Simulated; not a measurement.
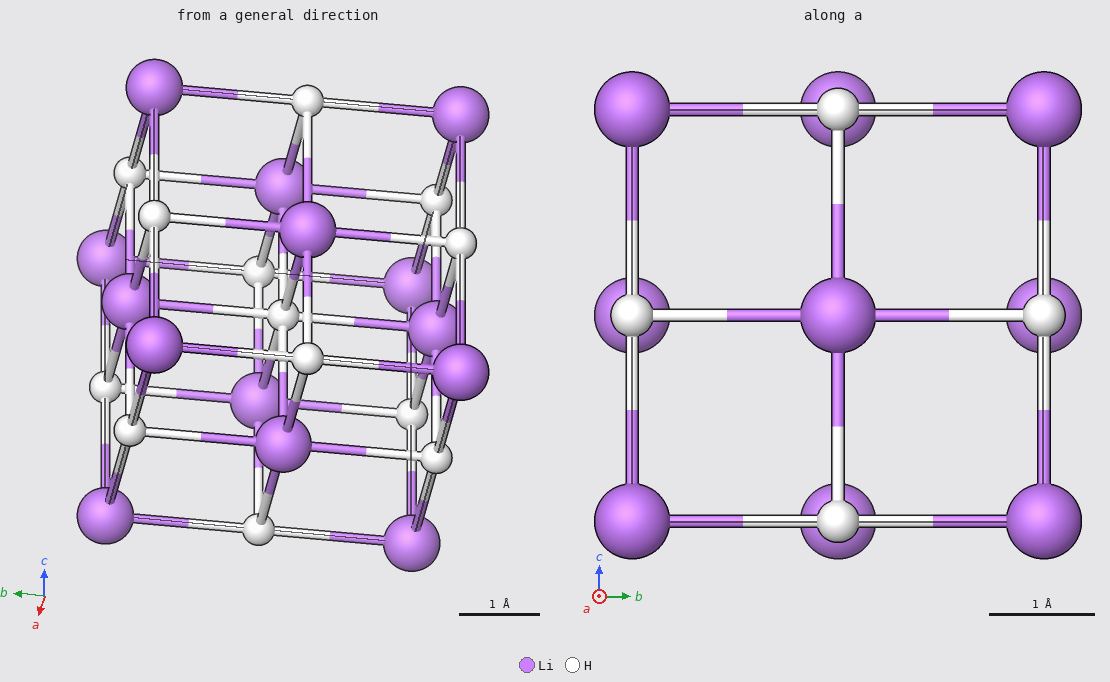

Shown here is a ball-and-stick view of the crystal, taken from a general direction and along the a axis. The parallelepiped is the conventional unit cell.

Q: Formula?

A: LiH. The cell holds 4 Li, 4 H, counting shared atoms by their share.

Q: What are the crystal system and the lattice centring?

A: Face-centred cubic.

Q: What is the name of this structure type?

A: Rock salt (NaCl type).

Q: Describe the environment of the H atoms.

A: Six Li in an octahedral arrangement at about 2.0 Å.

Q: Describe the connectivity.

A: The bonds build a three-dimensional framework.

Its origin is a structure as deposited in the Crystallography Open Database. The cell was then strained or its atoms displaced on purpose. The program was used for an electronic-structure calculation on it.

Cost: the PBE single point behind this (2 atoms in its input) took 1.4 s on one thread (processor not recorded). Command: `dft run input.yaml --threads 1 --pin off --max-ram 1331MiB --backend cpu --events-out ev --progress --plain --runs-dir out`. The program was a development build.
